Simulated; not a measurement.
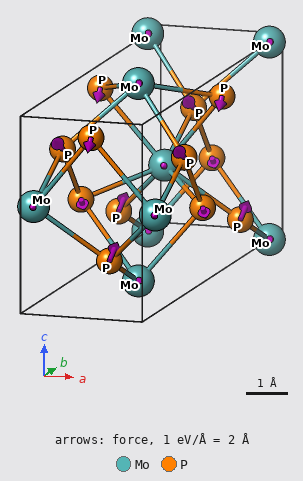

Starting geometry of a crystal of MoP$_{2}$ (set up in Cmc2_1) with the computed forces as purple arrows. The picture is a ball-and-stick view of the conventional cell (2 times the calculation's cell), seen slightly off an axis. Lengths and directions refer to the drawn axes.

All numbers below come from DFT PBEsol, scalar-relativistic, plane waves, PAW. Settings: plane-wave cutoff 420 eV; k-point mesh 12 × 12 × 8; occupations gaussian; smearing width 0.1 eV; no spin polarisation; cell and atoms relaxed; force threshold 0.005 eV/Å; at most 80 steps.

> What follows when this structure is relaxed?

It isn't relaxed: the largest force vector, on P atoms, is 0.37 eV/Å. The final displacements follow the starting forces only in part (cosine between the two patterns 0.73). After 4 accepted moves (6 points after the start) the energy has fallen by 7.2 meV per atom. Largest force component: 0.33 eV/Å at the start, 0.0036 eV/Å at the end. The pressure goes from −4.12 to 0.00 GPa. The line search rejected the trial step at point 4 of the run, counted from 0. At 1 point the geometry stayed and the basis and grid were re-selected for the new cell (energy shift of 0.1 meV per atom at most each time). The largest moves relative to the cell, 0.033 Å, are those of P atoms. Largest moves by element: P 0.033 Å, Mo 0.008 Å. The drawn cell changes as follows: a 3.163 → 3.124 Å (−1.2 %), b 11.197 → 11.139 Å (−0.5 %), c 4.994 → 4.953 Å (−0.8 %); the volume changes by −2.6 %. Near-neighbour distances that change, for instance: Mo–P 2.508 → 2.474 Å, Mo–P 2.490 → 2.468 Å, P–P 2.154 → 2.163 Å. The space group stays Cmc2_1 (No. 36). The run took 120 s on 1 thread of AMD EPYC 9R45 96-Core Processor (Zen 5), on a shared host, peak memory 0.77 GiB.
